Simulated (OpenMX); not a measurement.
# Rb2PdC2 (P-3m1) in OpenMX: reference runs

Reference runs on Rb2PdC2: the cell as given and a disturbed copy.

All numbers are computed with OpenMX 3.8.5; they aren't measurements. Logs are shortened: lines on timing, memory, paths and dates and some standing lists are left out, and cuts for length are marked.

### Step 1. Starting point

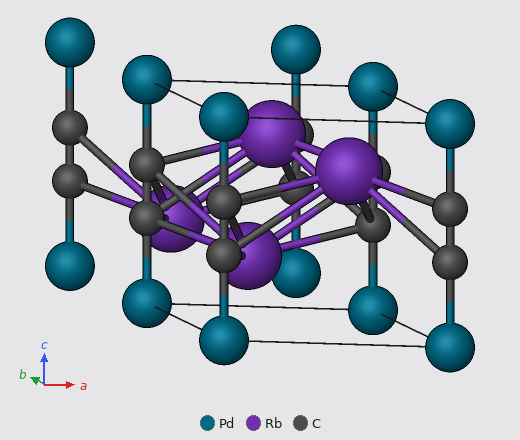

The structure, seen slightly off an axis (palladium blue, rubidium purple, carbon dark grey).

### Step 2. Single point, PBE

File Rb2PdC2.dat:

```
System.CurrrentDirectory             ./
System.Name                          Rb2PdC2
DATA.PATH                            ./DFT_DATA13
level.of.stdout                      1
level.of.fileout                     0
Species.Number                       3
<Definition.of.Atomic.Species
  Pd  Pd7.0-s3p2d2           Pd_PBE13
  Rb  Rb11.0-s3p2d2          Rb_PBE13
  C   C6.0-s2p2d1            C_PBE13
Definition.of.Atomic.Species>

Atoms.Number                         5
Atoms.SpeciesAndCoordinates.Unit     FRAC
<Atoms.SpeciesAndCoordinates
    1  Pd    0.0000000000    0.0000000000    0.0000000000   8.000  8.000
    2  Rb    0.6666666667    0.3333333333    0.7225000000   4.500  4.500
    3  Rb    0.3333333333    0.6666666667    0.2775000000   4.500  4.500
    4  C     0.0000000000    0.0000000000    0.6191000000   2.000  2.000
    5  C     0.0000000000    0.0000000000    0.3809000000   2.000  2.000
Atoms.SpeciesAndCoordinates>

Atoms.UnitVectors.Unit               Ang
<Atoms.UnitVectors
     5.3581000000    0.0000000000    0.0000000000
    -2.6790500000    4.6402507160    0.0000000000
     0.0000000000    0.0000000000    5.2888000000
Atoms.UnitVectors>

scf.XcType                           GGA-PBE
scf.SpinPolarization                 off
scf.ElectronicTemperature            580.226
scf.energycutoff                     400.0
scf.maxIter                          100
scf.EigenvalueSolver                 band
scf.Kgrid                            7 7 5
scf.Mixing.Type                      rmm-diisk
scf.Init.Mixing.Weight               0.05
scf.Min.Mixing.Weight                0.001
scf.Max.Mixing.Weight                0.3
scf.Mixing.History                   25
scf.Mixing.StartPulay                8
scf.criterion                        1.0e-8
scf.stress.tensor                    on
MD.Type                              nomd
```

Potentials or basis: OpenMX 2013 PBE set, Pd7.0-s3p2d2, Rb11.0-s3p2d2, C6.0-s2p2d1, grid cutoff 400 Ry.

The run is started by

```sh
$ openmx Rb2PdC2.dat -nt 1 > Rb2PdC2.std
```

Rb2PdC2.out:

```text
Required cutoff energy (Ryd) for 3D-grids = 400.0000
      Used cutoff energy (Ryd) for 3D-grids = 402.5272, 402.5272, 404.7135
  Num. of grids of a-, b-, and c-axes = 56, 56, 64

  Num.Grid1.    56
  Num.Grid2.    56
  Num.Grid3.    64

  Cell_Volume =    887.372391675829 (Bohr^3)
  GridVol     =      0.004421298986 (Bohr^3)
  Cell vectors (bohr) of the grid cell (gtv)
    gtv_a =  0.180809657489,  0.000000000000,  0.000000000000
    gtv_b = -0.090404828745,  0.156585756635,  0.000000000000
    gtv_c =  0.000000000000,  0.000000000000,  0.156162231381
    |gtv_a| =  0.180809657489
    |gtv_b| =  0.180809657489
    |gtv_c| =  0.156162231381

***********************************************************

***********************************************************
                  SCF history at MD= 1
***********************************************************

   SCF=   1  NormRD=  1.000000000000  Uele= -30.370404814485
   SCF=   2  NormRD=  1.922878821161  Uele= -30.358591041679
   SCF=   3  NormRD=  1.897113405108  Uele= -30.358907268209
   SCF=   4  NormRD=  1.215963541835  Uele= -30.370656742914
   SCF=   5  NormRD=  0.807713462342  Uele= -30.440497215566
   SCF=   6  NormRD=  0.554394161971  Uele= -30.427574959892
   SCF=   7  NormRD=  0.383948933548  Uele= -30.412585283149
   SCF=   8  NormRD=  0.267934904400  Uele= -30.395343815656
   SCF=   9  NormRD=  0.017422804750  Uele= -30.339169173735
   SCF=  10  NormRD=  0.011245458964  Uele= -30.326933170332
   SCF=  11  NormRD=  0.004692033255  Uele= -30.332560517118
   SCF=  12  NormRD=  0.001512204798  Uele= -30.328695464385
   SCF=  13  NormRD=  0.000140573206  Uele= -30.329584411220
   SCF=  14  NormRD=  0.000034733108  Uele= -30.329417167805
   SCF=  15  NormRD=  0.000011966245  Uele= -30.329424557785
   SCF=  16  NormRD=  0.000003070661  Uele= -30.329435626324
   SCF=  17  NormRD=  0.000000135493  Uele= -30.329433517703
   SCF=  18  NormRD=  0.000000024860  Uele= -30.329433408886
   SCF=  19  NormRD=  0.000000006796  Uele= -30.329433418614

***********************************************************
        Total energy (Hartree) at MD = 1
***********************************************************

  Uele.        -30.329433418614

  Ukin.         64.852252517380
  UH0.       -1990.724818467561
  UH1.           0.065201902840
  Una.         -60.473837078521
  Unl.          -5.276243299603
  Uxc0.        -14.565325339952
  Uxc1.        -14.565325339952
  Ucore.      1859.954833924760
  Uhub.          0.000000000000
  Ucs.           0.000000000000
  Uzs.           0.000000000000
  Uzo.           0.000000000000
  Uef.           0.000000000000
  UvdW           0.000000000000
  Utot.       -160.733261180610

  Note:
[... 19 lines left out ...]
  (see also PRB 72, 045121(2005) for the energy contributions)

  Chemical potential (Hartree)      -0.167756080627

***********************************************************
           Eigenvalues (Hartree) of SCF KS-eq.
***********************************************************

   Chemical Potential (Hatree) =  -0.16775608062744
   Number of States            =  41.99999999999993
   Eigenvalues
              Up-spin           Down-spin

   kloop=0
   k1=  -0.42857 k2=  -0.42857 k3=  -0.40000

    1   -2.01401460144036  -2.01401460144036
    2   -1.98304952301535  -1.98304952301535
    3   -1.98288412908079  -1.98288412908079
    4   -1.18492607491463  -1.18492607491463
    5   -1.18450054196820  -1.18450054196820
    6   -0.68108850778381  -0.68108850778381
[... 19 lines left out ...]
   26   -0.01339312701773  -0.01339312701773
   27    0.01136296519724   0.01136296519724
   [... 56 higher levels ...]
[... 4 lines left out ...]
    1   -2.01401577337769  -2.01401577337769
    2   -1.98304378207485  -1.98304378207485
    3   -1.98288283959090  -1.98288283959090
    4   -1.18494385852195  -1.18494385852195
    5   -1.18433882595867  -1.18433882595867
    6   -0.68382659798534  -0.68382659798534
[... 19 lines left out ...]
   26   -0.00905082326182  -0.00905082326182
   27    0.02361165516458   0.02361165516458
   [... 56 higher levels ...]

   [... 120 further k-points ...]

   kloop=122
   k1=   0.00000 k2=  -0.00000 k3=   0.00000

    1   -2.01370709645201  -2.01370709645201
    2   -1.98250178824541  -1.98250178824541
    3   -1.98246819907733  -1.98246819907733
    4   -1.18619542345633  -1.18619542345633
    5   -1.18326295910549  -1.18326295910549
    6   -0.68128242319451  -0.68128242319451
[... 19 lines left out ...]
   26   -0.00401078977447  -0.00401078977447
   27   -0.00399437040115  -0.00399437040115
   [... 56 higher levels ...]

***********************************************************
                   Mulliken populations
***********************************************************

  Total spin moment (muB)   0.000000000

                    Up spin      Down spin     Sum           Diff
      1   Pd      8.213597674  8.213597674  16.427195349   0.000000000
      2   Rb      4.334314094  4.334314094   8.668628187   0.000000000
      3   Rb      4.334314094  4.334314094   8.668628187   0.000000000
      4    C      2.058887069  2.058887069   4.117774139   0.000000000
      5    C      2.058887069  2.058887069   4.117774139   0.000000000

 Sum of MulP: up   =    21.00000 down          =    21.00000
              total=    42.00000 ideal(neutral)=    42.00000

  Decomposed Mulliken populations

    1   Pd          Up spin      Down spin     Sum           Diff
            multiple
  s           0    0.453782916  0.453782916   0.907565833   0.000000000
   sum over m      0.453782916  0.453782916   0.907565833   0.000000000
  s           1   -0.008881457 -0.008881457  -0.017762914   0.000000000
   sum over m     -0.008881457 -0.008881457  -0.017762914   0.000000000
  s           2    0.004261562  0.004261562   0.008523124   0.000000000
   sum over m      0.004261562  0.004261562   0.008523124   0.000000000
   sum over m+mul  0.449163021  0.449163021   0.898326042   0.000000000
  px          0    0.999410983  0.999410983   1.998821965   0.000000000
  py          0    0.999410298  0.999410298   1.998820595   0.000000000
  pz          0    0.991549627  0.991549627   1.983099253   0.000000000
   sum over m      2.990370907  2.990370907   5.980741814   0.000000000
  px          1    0.016869718  0.016869718   0.033739436   0.000000000
  py          1    0.016882990  0.016882990   0.033765979   0.000000000
  pz          1    0.139842319  0.139842319   0.279684638   0.000000000
   sum over m      0.173595027  0.173595027   0.347190054   0.000000000
   sum over m+mul  3.163965934  3.163965934   6.327931868   0.000000000
  d3z^2-r^2   0    0.810692249  0.810692249   1.621384499   0.000000000
  dx^2-y^2    0    0.978739621  0.978739621   1.957479242   0.000000000
  dxy         0    0.978798933  0.978798933   1.957597867   0.000000000
  dxz         0    0.935517759  0.935517759   1.871035518   0.000000000
  dyz         0    0.935510132  0.935510132   1.871020264   0.000000000
   sum over m      4.639258695  4.639258695   9.278517389   0.000000000
  d3z^2-r^2   1   -0.002440118 -0.002440118  -0.004880236   0.000000000
  dx^2-y^2    1   -0.011620570 -0.011620570  -0.023241140   0.000000000
  dxy         1   -0.011514038 -0.011514038  -0.023028077   0.000000000
  dxz         1   -0.006610568 -0.006610568  -0.013221136   0.000000000
  dyz         1   -0.006604681 -0.006604681  -0.013209363   0.000000000
   sum over m     -0.038789976 -0.038789976  -0.077579951   0.000000000
   sum over m+mul  4.600468719  4.600468719   9.200937438   0.000000000
[... 89 lines left out ...]
    5    C          Up spin      Down spin     Sum           Diff
            multiple
  s           0    0.597943966  0.597943966   1.195887932   0.000000000
   sum over m      0.597943966  0.597943966   1.195887932   0.000000000
  s           1    0.006285114  0.006285114   0.012570228   0.000000000
   sum over m      0.006285114  0.006285114   0.012570228   0.000000000
   sum over m+mul  0.604229080  0.604229080   1.208458160   0.000000000
  px          0    0.466540018  0.466540018   0.933080036   0.000000000
  py          0    0.466526432  0.466526432   0.933052865   0.000000000
  pz          0    0.471150726  0.471150726   0.942301452   0.000000000
   sum over m      1.404217177  1.404217177   2.808434353   0.000000000
  px          1   -0.009832788 -0.009832788  -0.019665575   0.000000000
  py          1   -0.009831826 -0.009831826  -0.019663653   0.000000000
  pz          1    0.038485514  0.038485514   0.076971027   0.000000000
   sum over m      0.018820900  0.018820900   0.037641799   0.000000000
   sum over m+mul  1.423038076  1.423038076   2.846076152   0.000000000
  d3z^2-r^2   0    0.007646930  0.007646930   0.015293859   0.000000000
  dx^2-y^2    0    0.000418296  0.000418296   0.000836592   0.000000000
  dxy         0    0.000417849  0.000417849   0.000835698   0.000000000
  dxz         0    0.011568327  0.011568327   0.023136653   0.000000000
  dyz         0    0.011568512  0.011568512   0.023137024   0.000000000
   sum over m      0.031619913  0.031619913   0.063239826   0.000000000
   sum over m+mul  0.031619913  0.031619913   0.063239826   0.000000000

***********************************************************
       xyz-coordinates (Ang) and forces (Hartree/Bohr)
***********************************************************

<coordinates.forces
  5
    1    Pd     0.00000   0.00000   0.00000   0.000000000633  0.000000000001 -0.000000000001
    2    Rb     2.67905   1.54675   3.82116  -0.000051930424  0.000152703340 -0.000188369167
    3    Rb    -0.00000   3.09350   1.46764   0.000051930433 -0.000152703341  0.000188369167
    4     C     0.00000   0.00000   3.27430   0.000026036229  0.000007152880  0.027192716201
    5     C     0.00000   0.00000   2.01450  -0.000026036875 -0.000007152881 -0.027192716198
coordinates.forces>

***********************************************************
       Fractional coordinates of the final structure
***********************************************************

     1     Pd     0.00000000000000   0.00000000000000   0.00000000000000
     2     Rb     0.66666666670000   0.33333333330000   0.72250000000000
     3     Rb     0.33333333330000   0.66666666670000   0.27750000000000
     4      C     0.00000000000000   0.00000000000000   0.61910000000000
     5      C     0.00000000000000   0.00000000000000   0.38090000000000
```

Wall time 7.6 min (1 thread of Arm Neoverse V1, shared host); peak memory 2.5 GiB.

Results:

* Free energy: -4373.7749 eV
* Pressure: 2.1 GPa
* Largest force: 1.398 eV/Å
* Band gap on the k mesh: 2.09 eV, direct
* Mulliken charges: Pd -0.43; Rb +0.33; C -0.12 e

Forces on the atoms (eV/Å):
```
Pd   0.000  0.000  0.000
Rb  -0.003  0.008 -0.010
Rb   0.003 -0.008  0.010
C    0.001  0.000  1.398
C   -0.001  0.000 -1.398
```

Levels at points of the mesh, in eV from the valence-band top:
```csv
k point,band 19,band 20,band 21,band 22,band 23,band 24
"(0.00, 0.00, 0.00)",-1.04,-0.71,-0.70,4.08,4.09,5.33
```

Caveat: Mulliken charges move with the basis; an odd mesh through Γ misses points on the zone boundary, where band edges often lie; the basis of atomic orbitals isn't converged, which shifts pressures, moduli and gaps. PBE gaps usually lie below the measured ones, often by a third to a half.

### Step 3. Single point, PBE (atoms moved at random, drawn with an rms of 0.05 Å)

Rb2PdC2.dat: that of step 2 with these lines changed.

```diff
@@ -15,7 +15,7 @@
 <Atoms.SpeciesAndCoordinates
-    1  Pd    0.0000000000    0.0000000000    0.0000000000   8.000  8.000
-    2  Rb    0.6666666667    0.3333333333    0.7225000000   4.500  4.500
-    3  Rb    0.3333333333    0.6666666667    0.2775000000   4.500  4.500
-    4  C     0.0000000000    0.0000000000    0.6191000000   2.000  2.000
-    5  C     0.0000000000    0.0000000000    0.3809000000   2.000  2.000
+    1  Pd    0.0087750000    0.0118180000    0.0065370000   8.000  8.000
+    2  Rb    0.6666030000    0.3406590000    0.7156670000   4.500  4.500
+    3  Rb    0.3288930000    0.6551430000    0.2735260000   4.500  4.500
+    4  C     0.0040740000   -0.0000450000    0.6152990000   2.000  2.000
+    5  C    -0.0008910000   -0.0014150000    0.3745740000   2.000  2.000
 Atoms.SpeciesAndCoordinates>
```

Potentials or basis: OpenMX 2013 PBE set, Pd7.0-s3p2d2, Rb11.0-s3p2d2, C6.0-s2p2d1, grid cutoff 400 Ry.

The run is started by

```sh
$ openmx Rb2PdC2.dat -nt 1 > Rb2PdC2.std
```

Wall time 8 min (1 thread of Arm Neoverse V1, shared host); peak memory 2.5 GiB.

The run converged. Its results:

| Quantity | Value |
| --- | --- |
| Free energy | -4373.7302 eV |
| Pressure | 1.9 GPa |
| Largest force | 1.376 eV/Å |
| Band gap on the k mesh | 2.05 eV, indirect (least direct gap 2.05 eV) |
| Mulliken charges | Pd -0.42; Rb +0.35, +0.31; C -0.14, -0.10 e |

Forces in eV/Å, atoms in the order of the input:
```
Pd  -0.035 -0.314 -1.339
Rb   0.070 -0.061  0.016
Rb  -0.016  0.162  0.026
C   -0.060  0.146  0.870
C    0.051  0.075  0.423
```

Levels at points of the mesh, in eV from the valence-band top:
| k point | band 18 | band 19 | band 20 | band 21 | band 22 | band 23 | band 24 | band 25 |
| --- | --- | --- | --- | --- | --- | --- | --- | --- |
| (0.00, 0.00, 0.00) | -1.67 | -1.06 | -0.76 | -0.74 | 3.99 | 4.13 | 5.21 | 5.28 |

Caveat: Mulliken charges move with the basis; an odd mesh through Γ misses points on the zone boundary, where band edges often lie; the basis of atomic orbitals isn't converged, which shifts pressures, moduli and gaps.
